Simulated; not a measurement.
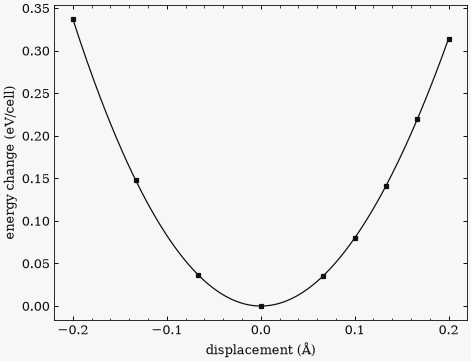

The plot gives the computed energy change against displacement for Al₂O₃, space group R-3 (No. 148).

Starting cell:
```yaml
crystal:
  lattice:
    - [2.40092, 1.38617, 4.46845]
    - [-2.40092, 1.38617, 4.46845]
    - [0.00000, -2.77235, 4.46845]
  atoms:
    - { symbol: Al, position: [0.00000, 0.00000, 0.00000] }
    - { symbol: Al, position: [0.50000, 0.50000, 0.50000] }
    - { symbol: Al, position: [0.69325, 0.69325, 0.69325] }
    - { symbol: Al, position: [0.30675, 0.30675, 0.30675] }
    - { symbol: O, position: [0.39628, 0.10766, 0.72059] }
    - { symbol: O, position: [0.89234, 0.27941, 0.60372] }
    - { symbol: O, position: [0.27941, 0.60372, 0.89234] }
    - { symbol: O, position: [0.72059, 0.39628, 0.10766] }
    - { symbol: O, position: [0.10766, 0.72059, 0.39628] }
    - { symbol: O, position: [0.60372, 0.89234, 0.27941] }
```

Method: one atom of a crystal moved along a line, all else fixed, by plane-wave density functional theory with PAW datasets, free energies less that of the undisturbed cell; scalar-relativistic. Level: r2SCAN, no spin polarisation.

```tsv
setting	value
wave cutoff	500 eV
k mesh	6×6×6
occupations	Gaussian
smearing width	0.05 eV
k shift	(0, 0, 0) (mesh steps)
start	relaxed
moved atom	5
direction	(0, 0, 1) (Cartesian unit vector)
```

> Is the starting structure at a minimum along this coordinate?

Yes: the energy rises on both sides of the starting structure, which is therefore a minimum along this path.

> What does the calculation give for the harmonic force constant k (E = k x²/2 near the start)?

16.3 eV/Å².

Timing: 9 of the runs behind this (r2SCAN single point; inputs of 10 atoms) took 9.8 to 62 s of wall time each (median 48 s), on 2 threads of Arm Neoverse V1 or Arm Neoverse V2. Launch command: `dft run input.yaml --threads 2 --pin off --max-ram 5120MiB --backend cpu --events-out ev --progress --plain --runs-dir out`. The hosts were shared, so the times are rough. The program was a development build.
